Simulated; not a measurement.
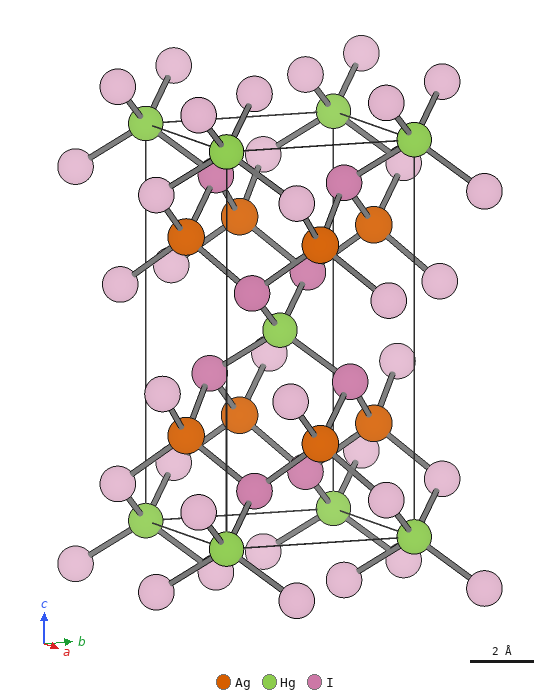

Ball-and-stick model, viewed slightly off an axis. The conventional unit cell is outlined; an atom on or near a face, edge or corner is repeated at each equivalent position. Periodic images bonded to atoms of the box are shown as well, in fainter colours.

Ag$_{2}$HgI$_{4}$, space group I-42m (No. 121), a = 6.498 Å, b = 6.498 Å, c = 12.777 Å, α = 90.00°, β = 90.00°, γ = 90.00°. The initial geometry was a structure listed in the Materials Project. Earlier steps of the study, as a rule a relaxation of our own, may have changed the cell and positions, so they can lie some per cent off the listed ones. It was the input of a calculation with the program.

This one geometry was computed with an electronic-structure code (DFT, plane waves, PAW) at five levels of theory: PBE with spin-orbit coupling, r2SCAN, PBE0, HSE06 and PBE. It was relaxed beforehand with r2SCAN.

How does the band gap change with the level of theory?

PBE with spin-orbit coupling: a gap of 0.99 eV, direct; PBE: a gap of 1.23 eV, direct; r2SCAN: a gap of 1.56 eV, direct; HSE06: a gap of 2.22 eV, direct; PBE0: a gap of 2.88 eV, direct.

Collect the results in a table.

| level | cutoff (eV) | k-mesh of the run's cell | gap (eV) | pressure (GPa) |
| --- | --- | --- | --- | --- |
| PBE with spin-orbit coupling | 420 | 6×6×6 | 0.99 | 0.7 |
| r2SCAN | 500 | 6×6×6 | 1.56 | 0.0 |
| PBE0 | 420 | 4×4×4 | 2.88 | 0.2 |
| HSE06 | 420 | 4×4×4 | 2.22 | 0.2 |
| PBE | 420 | 6×6×6 | 1.23 | 0.8 |

Gaps are taken on the k-mesh, the band path or extra points of each run.

Time and hardware: 5 timed runs behind this (inputs of 7 atoms) took 39 s to 7.2 min of wall time each (median 3.6 min), on 4 threads of Arm Neoverse V1. Among them: PBE band structure, 39 s; r2SCAN single point, 39 s; PBE0 single point, 7.2 min; HSE06 single point, 7.2 min. Launch command: `dft run input.yaml --threads 4 --pin off --max-ram 5529MiB --backend cpu --events-out ev --progress --plain --runs-dir out`. This isn't a like-for-like benchmark. The hosts were shared with other jobs. The program was a development build.
